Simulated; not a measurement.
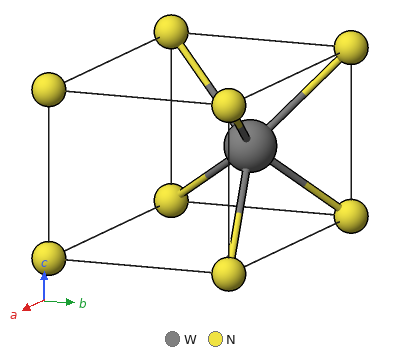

WN, space group P-6m2 (No. 187), a = 2.854 Å, b = 2.854 Å, c = 2.888 Å, α = 90.00°, β = 90.00°, γ = 120.00°

```
site  Wyckoff       x       y       z
   W       1d  0.3333  0.6667  0.5000
   N       1a  0.0000  0.0000  0.0000
```

Source: the end point of a relaxation with the program, DFT r2SCAN, scalar-relativistic, plane waves, PAW.

Question: Compute the Voronoi cell of each site (no radii): faces and volume.

Answer:
| site | faces above 1 % of the sphere | volume (Å³) | solid angle by neighbour (%) |
| --- | --- | --- | --- |
| W | 12 | 10.18 | N 81 W 19 |
| N | 12 | 10.18 | W 81 N 19 |

Weighted by multiplicity the volumes add up to the cell volume, 20.4 Å³.

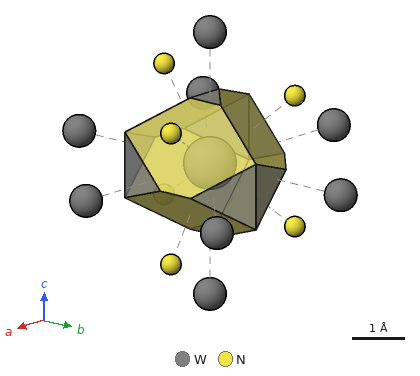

The computed Voronoi cell of W, with the neighbours that bound it.

Run time: the r2SCAN cell relaxation behind this (2 atoms in its input) took 50 s (wall time) on 2 threads of Arm Neoverse V2, with a peak memory of 0.49 GiB. The host was shared with other jobs. The program was a development build.
